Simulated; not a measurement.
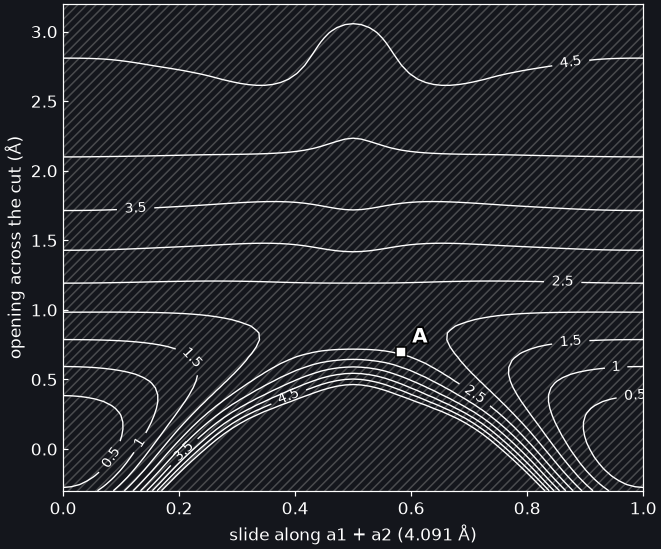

AlNi (Pm-3m, No. 221; 6 atoms in the cell). Rigid slide and opening across a plane, one cut a cell; the plane is (1 0 0) of the conventional cell, and the faces at the cut hold Ni and Al. First axis: slide along a1 + a2 (4.091 Å). Second axis: opening across the cut. Nothing is relaxed (rigid halves). The scan uses a 12 × 7 grid; 44 points were computed and 32 follow by symmetry. At 8 points there is no value (left out of the scan, as a rule where atoms come close). Points are written as (first, second). All energies are given in J/m² relative to the lowest grid point. The runs have no spin polarisation; a magnetic state may lie lower. All numbers below come from DFT PBE, scalar-relativistic, plane waves, PAW. Settings: cutoff 520 eV, k-mesh 15×15×5 in the order of the run's cell vectors, gaussian smearing 0.15 eV, no spin polarisation.

The picture shows contour lines labelled in J/m² (none above 5), hatched blanks where no value was computed, the point A. Between grid points the surface is interpolated.

> Which way does the force act at A, and how strong is it?

A, at (0.583, 0.7 Å), is not a stationary point. The computed force is 3.8 J/m² for each unit of the axis towards larger values of slide along a1 + a2 (4.091 Å) and 2.7 J/m² for each Å towards larger values of opening across the cut.

PAW datasets: the set soft_1.

The run behind this (6 atoms in its input) took 17 min (wall time) on 4 threads of Intel Xeon Gold 6455B (Sapphire Rapids). Launch command: `dft run input.yaml --threads 4 --pin off --max-ram 8192MiB --backend cpu --events-out ev --progress --plain --runs-dir out`. The host was shared, and the program was a development build.
